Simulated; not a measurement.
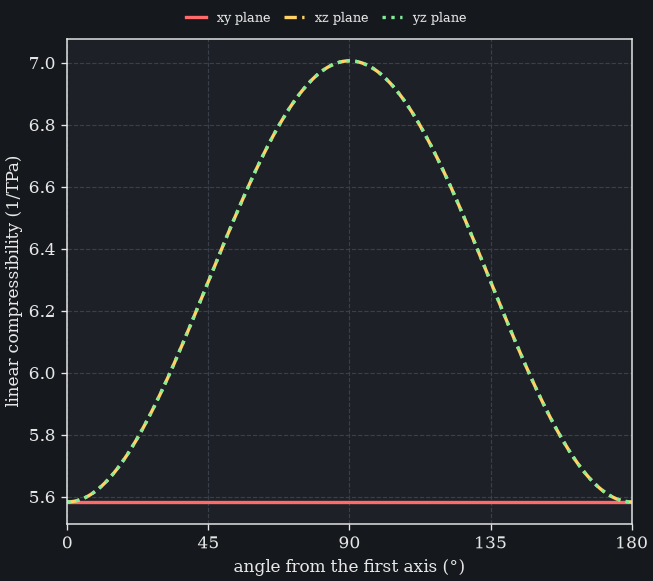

The picture above shows the linear compressibility under hydrostatic pressure as a function of direction in the xy, xz and yz planes for MgS, space group P6_3mc (No. 186).

Structure:
```
CELL_PARAMETERS angstrom
4.05462 0.00000 0.00000
-2.02731 3.51141 0.00000
0.00000 0.00000 6.49098
ATOMIC_POSITIONS crystal
Mg 0.66667 0.33333 0.49703
Mg 0.33333 0.66667 0.99703
S 0.33333 0.66667 0.37797
S 0.66667 0.33333 0.87797
```

Method: elastic stress-strain coefficients at zero temperature from small strains of the given cell, Voigt order xx yy zz yz xz xy, Cartesian axes of the cell vectors; plane waves with PAW datasets, Γ-centred k mesh. Level: PBE, no spin polarisation.

- wave cutoff: 420 eV
- k mesh: 6×6×4
- occupations: fixed
- ions: relaxed
- strain amplitude: 0.002

Q: How much does each axis shrink under pressure?

A: The linear compressibility is 5.58, 5.58 and 7.01 1/TPa along x, y and z.

Time and hardware: the PBE elastic-constant run behind this (4 atoms in its input) needed 94 s (wall time) on one thread of Intel Xeon 6975P-C (Granite Rapids), with a peak memory of 0.47 GiB. The host was shared with other jobs. The program was a development build.
